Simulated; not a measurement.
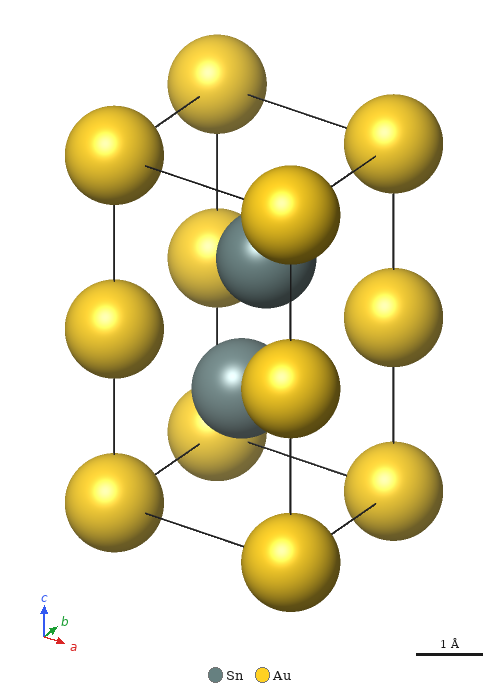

This spheres-only model is shown slightly off an axis. One conventional unit cell is framed, with atoms on its boundary repeated. Cell: a = 4.314 Å, b = 4.314 Å, c = 5.512 Å, α = 90.00°, β = 90.00°, γ = 120.00°.

Characterise what is shown.

- The structure is one of SnAu.
- The lattice is primitive hexagonal and the space group P6_3/mmc (No. 194).
- Prototype: nickel arsenide (NiAs) type.
- One cell contains 2 Sn, 2 Au, 4 atoms in all.
- Every Sn atom has six Au at about 2.8 Å as neighbours. The Au atoms are each bonded to six Sn and two Au in a distorted cubic arrangement (about 2.8 Å to Sn, 2.8 Å to Au).

The cell started as a structure as deposited in the Crystallography Open Database. Earlier steps of the study, as a rule a relaxation of our own, may have changed the cell and positions, so they can lie some per cent off the listed ones. It was set up as input for a calculation with the program.

The PBEsol single point behind this (4 atoms in its input) lasted 0.27 s of wall time on one thread of Arm Neoverse V2, with a peak memory of 0.085 GiB. The host was shared with other jobs. The program was a development build.
